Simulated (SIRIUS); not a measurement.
BaZn2As2

```
Ba As Zn
1.0
     4.10757    0.00000    0.00000
     0.00000    4.10757    0.00000
     0.00000    0.00000   13.62195
Ba As Zn
2 4 4
Direct
  0.00000 0.00000 0.00000
  0.50000 0.50000 0.50000
  0.00000 0.00000 0.36139
  0.50000 0.50000 0.86139
  0.00000 0.00000 0.63861
  0.50000 0.50000 0.13861
  0.50000 0.00000 0.25000
  0.00000 0.50000 0.75000
  0.00000 0.50000 0.25000
  0.50000 0.00000 0.75000
```

Space group I4/mmm; a cell that goes back to a database of computed crystals (as listed there, or changed since), not necessarily the ambient phase.

All numbers below come from SIRIUS, Kohn-Sham DFT of a periodic cell, LDA, all-electron FP-LAPW.

What can the converged electron density tell about the bonding?

Zn–As (2.55 Å): ρ is about 0.36 e/Å³ halfway.

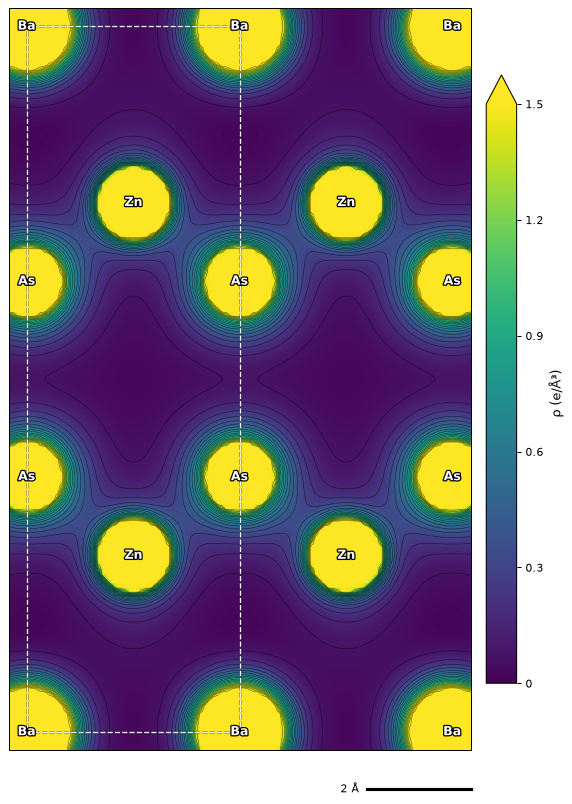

Computed electron density on the (100) plane of the conventional cell. 

Time and hardware: a run of the LDA band structure behind this (5 atoms in its input) took 25 min on one thread of Intel Xeon at 2.5 GHz (Skylake/Cascade Lake). The host was shared, so the time is rough.
